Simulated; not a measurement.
Ga18HN18 (cell with a defect)

Input

```
crystal:
  lattice:
    - [-1.0e-10, 5.5743817708, -5.2431684095]
    - [4.8275562239, -2.7871908853, -5.2431684095]
    - [-4.8275562239, -2.7871908854, -5.2431684095]
  atoms:
    - { symbol: Ga, position: [0.9447328234, 0.2780661568, 0.2780661568] }
    - { symbol: Ga, position: [0.2780661568, 0.9447328234, 0.2780661568] }
    - { symbol: Ga, position: [0.9447328234, 0.6113994901, 0.9447328234] }
    - { symbol: Ga, position: [0.6113994901, 0.6113994901, 0.2780661568] }
    - { symbol: Ga, position: [0.2780661568, 0.2780661568, 0.9447328234] }
    - { symbol: Ga, position: [0.9447328234, 0.9447328234, 0.6113994901] }
    - { symbol: Ga, position: [0.6113994901, 0.9447328234, 0.9447328234] }
    - { symbol: Ga, position: [0.2780661568, 0.6113994901, 0.6113994901] }
    - { symbol: Ga, position: [0.6113994901, 0.2780661568, 0.6113994901] }
    - { symbol: Ga, position: [0.894097473, 0.8900099593, 0.2144135003], spin: 0.1 }
    - { symbol: Ga, position: [0.2225106012, 0.5558439345, 0.2225106012] }
    - { symbol: Ga, position: [0.8819456212, 0.22535071, 0.8843395918], spin: 0.1 }
    - { symbol: Ga, position: [0.5558439345, 0.2225106012, 0.2225106012] }
    - { symbol: Ga, position: [0.2203716983, 0.8926023841, 0.8886556429], spin: 0.1 }
    - { symbol: Ga, position: [0.8891772679, 0.5558439345, 0.5558439345] }
    - { symbol: Ga, position: [0.5558439345, 0.5558439345, 0.8891772679] }
    - { symbol: Ga, position: [0.2225106012, 0.2225106012, 0.5558439345] }
    - { symbol: Ga, position: [0.5558439345, 0.8891772679, 0.5558439345] }
    - { symbol: "N", position: [0.798887183, 0.1532727659, 0.1652245701], spin: 0.1 }
    - { symbol: "N", position: [0.1524426091, 0.8199342214, 0.1575440066], spin: 0.1 }
    - { symbol: "N", position: [0.8191560655, 0.4858227321, 0.8191560655] }
    - { symbol: "N", position: [0.4858227321, 0.4858227321, 0.1524893988] }
    - { symbol: "N", position: [0.1594393382, 0.1347407854, 0.8063148992], spin: 0.1 }
    - { symbol: "N", position: [0.8191560655, 0.8191560655, 0.4858227321] }
    - { symbol: "N", position: [0.4858227321, 0.8191560655, 0.8191560655] }
    - { symbol: "N", position: [0.1524893988, 0.4858227321, 0.4858227321] }
    - { symbol: "N", position: [0.4858227321, 0.1524893988, 0.4858227321] }
    - { symbol: "N", position: [0.0969338432, 0.0969338432, 0.4302671766] }
    - { symbol: "N", position: [0.4302671766, 0.7636005099, 0.4302671766] }
    - { symbol: "N", position: [0.0969338432, 0.4302671766, 0.0969338432] }
    - { symbol: "N", position: [0.7636005099, 0.4302671766, 0.4302671766] }
    - { symbol: "N", position: [0.4302671766, 0.0969338432, 0.0969338432] }
    - { symbol: "N", position: [0.1106160999, 0.7706201965, 0.7652758377], spin: 0.1 }
    - { symbol: "N", position: [0.7582280122, 0.7806699613, 0.0828225787], spin: 0.1 }
    - { symbol: "N", position: [0.4302671766, 0.4302671766, 0.7636005099] }
    - { symbol: "N", position: [0.7578099119, 0.0945705751, 0.7952408354], spin: 0.1 }
    - { symbol: H, position: [0.9571588339, 0.9296682549, 0.9598603512], spin: 0.1 }
  host:
    lattice:
      - [3.2183708159, 0.0, 0.0]
      - [-1.609185408, 2.7871908854, 0.0]
      - [0.0, 0.0, 5.2431684095]
    atoms:
      - { symbol: Ga, position: [0.6666666667, 0.3333333333, 0.4991348631] }
      - { symbol: Ga, position: [0.3333333333, 0.6666666667, 0.9991348631] }
      - { symbol: "N", position: [0.6666666667, 0.3333333333, 0.8758651369] }
      - { symbol: "N", position: [0.3333333333, 0.6666666667, 0.3758651369] }
basis:
  ecutwfc: 420
  xc_grid: 2
kpoints:
  mp_grid: { grid: [2, 2, 2], shift: [0.5, 0.5, 0.5] }
hamiltonian:
  xc: pbe
scf:
  occupations: { method: gaussian, width: 0.01 }
output:
  forces: true
  stress: false
  eigenvalues: true
  populations: true
  charged_corrections:
    defect_position: [0.94444444, 0.94444444, 0.94444444]
    epsilon: [[10.4928, 0.0, 0.0], [0.0, 10.4928, 0.0], [0.0, 0.0, 11.6882]]
  write_density: true
  write_potential: true
  elf: true
  volumetric_format: npy
magnetization:
  spin_polarized: true
relax:
  adjacent_minimum: "off"
  f_tol: 0.025
  max_steps: 45
```

Launched as:

```sh
dft run input.yaml --threads 4 --pin off --max-ram 10240MiB --backend cpu --events-out ev --progress --plain --runs-dir out
```

The fields are those of the run's last geometry, not of the input's.

Spin-polarised.

These are results of DFT PBE, scalar-relativistic, plane waves, PAW, not measurements.

Core electrons are frozen (PAW), and the valence fields are smoothed inside the atomic spheres.

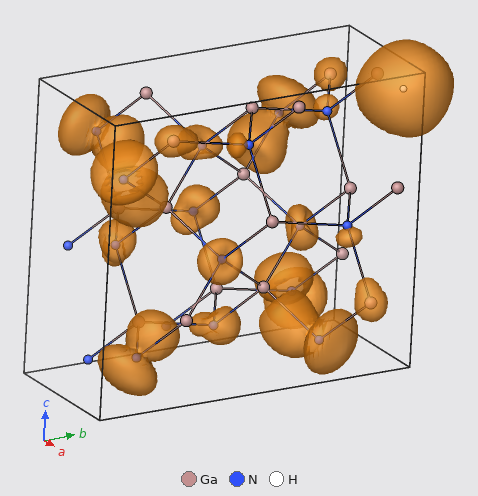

Figure 1. Isosurface of the spin density (up minus down) at +0.005 e/Å³ (orange), seen slightly off an axis. Sticks mark near contacts.

**Describe the spin distribution.**

The spin density sits on H: +0.5 μB in one cell of 37 atoms, with smaller moments on other sites: N (up to +0.05 μB): with much of the spin spread outside that site. The cell of the calculation (37 atoms) carries 1.0 μB of net spin moment.

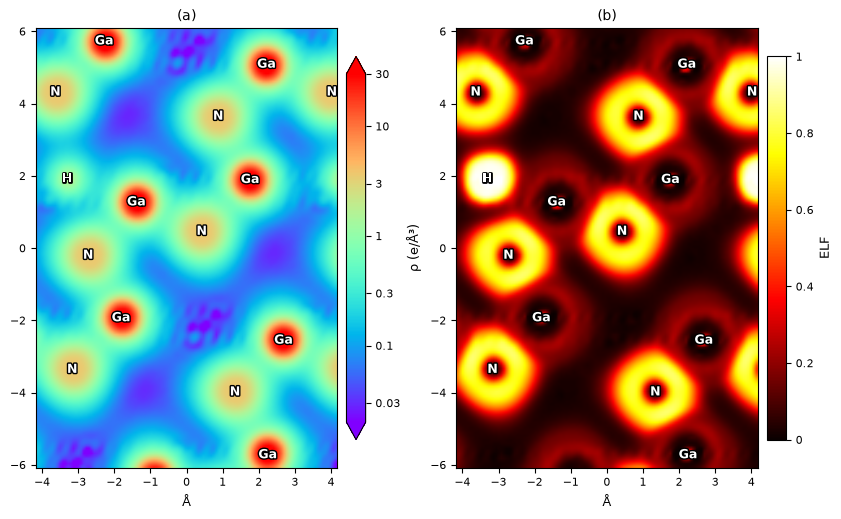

Figure 2. (a) valence charge density (pseudo); (b) electron localisation function on the (101̄) plane of the calculation cell.

**Read the bonding off the picture.**

- The plane passes through Ga, N and H nuclei.
- Ga–N (1.96 Å): ρ is about 0.72 e/Å³ halfway; the ELF peaks at about 0.85 in the valence shell of N, 0.7 Å from its nucleus, and is about 0.45 at the midpoint.
- Ga–H (2.03 Å): the density is about 0.32 e/Å³ at the midpoint; the ELF climbs to about 1 towards the hydrogen.
- Ga–N (1.97 Å): ρ is about 0.72 e/Å³ halfway; the ELF peaks at about 0.85 in the valence shell of N, 0.7 Å from its nucleus, and is about 0.50 at the midpoint.
- Between the atoms the lowest density in this plane is 0.005 e/Å³.

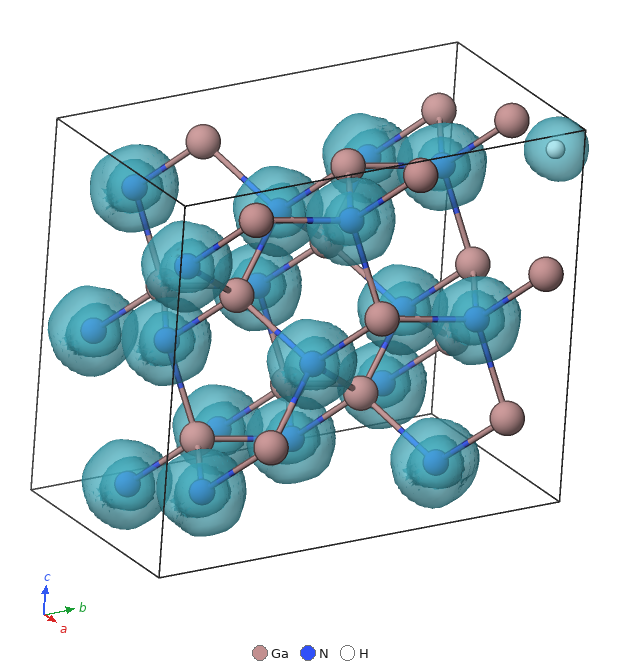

Figure 3. Isosurface of the ELF at 0.75 (cyan), seen slightly off an axis. Core shells and regions of very low density are left out. Sticks mark near contacts.

**Describe the localisation domains.**

At this value the surface marks out one region around a hydrogen nucleus and 18 regions wrapped around N (the valence shell of each), counted in one cell of 37 atoms. Regions shared between cells count once.

**Does the calculation make it a metal, or give it a gap?**

It is gapped, with a Kohn–Sham gap of 1.0 eV on the k-point mesh (the band edges may lie off the mesh, which would make the gap smaller).

Cost: the PBE relaxation behind this (37 atoms in its input) took 2 min on 4 threads of Intel Xeon Platinum 8124M (Skylake/Cascade Lake), with a peak memory of 2.1 GiB. The machine was shared with other jobs. The program was a development build.
